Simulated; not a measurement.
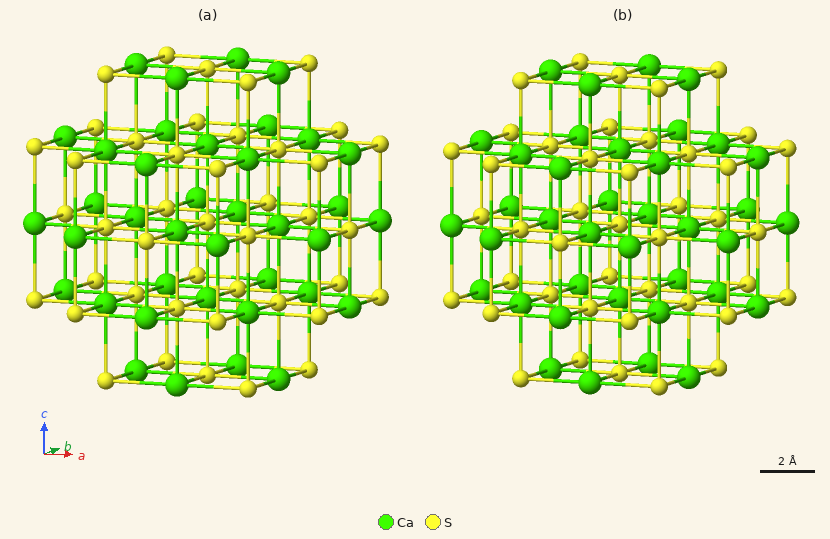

The structure of crystalline CaS (a generated structure, set up in Fm-3m) before (left) and after (right) a relaxation, at one scale.

A ball-and-stick model of the conventional cell (4 times the calculation's cell), seen slightly off an axis. Lengths and directions refer to the drawn axes.

Case: Ba → Ca on all its sites, cell and atoms relaxed.

Theory: DFT PBEsol, scalar-relativistic, plane waves, PAW.

Input
```yaml
crystal:
  lattice:
    - [0.0, 2.8960299245, 2.8960299245]
    - [2.8960299245, 0.0, 2.8960299245]
    - [2.8960299245, 2.8960299245, 0.0]
  atoms:
    - { symbol: Ca, position: [0.0, 0.0, 0.0] }
    - { symbol: S, position: [0.5, 0.5, 0.5] }
basis:
  ecutwfc: 420
kpoints:
  mp_grid: { grid: [8, 8, 8] }
hamiltonian:
  xc: pbesol
scf:
  occupations: { method: gaussian, width: 0.02 }
output:
  forces: true
  stress: true
  eigenvalues: true
relax:
  adjacent_minimum: "off"
  f_tol: 0.01
  max_steps: 60
  cell: { stress_tol: 0.1 }
```

Command:
```bash
dft run input.yaml --threads 1 --pin off --max-ram 2560MiB --backend cpu --events-out ev --progress --plain --runs-dir out
```

What changed between the two?

Answer. No atom moves by more than 0.005 Å relative to the cell. Cell: a = b = c 5.792 → 5.634 Å (−2.7 %). Volume −8.0 %. Some distances before and after: Ca1–S2 2.896 → 2.817 Å. The space group stays Fm-3m (No. 225). The energy falls by 56.4 meV per cell of the calculation in 3 accepted moves (4 points after the start). All forces vanish by symmetry, so only the cell relaxes. Pressure: −4.33 GPa at the start and −0.02 GPa at the end. At 1 point the geometry stayed and the basis and grid were re-selected for the new cell (energy shift of less than 0.05 meV per cell of the calculation at most each time). The run took 6.1 s on 1 thread of Arm Neoverse V1, with other jobs on the host, peak memory 0.3 GiB.
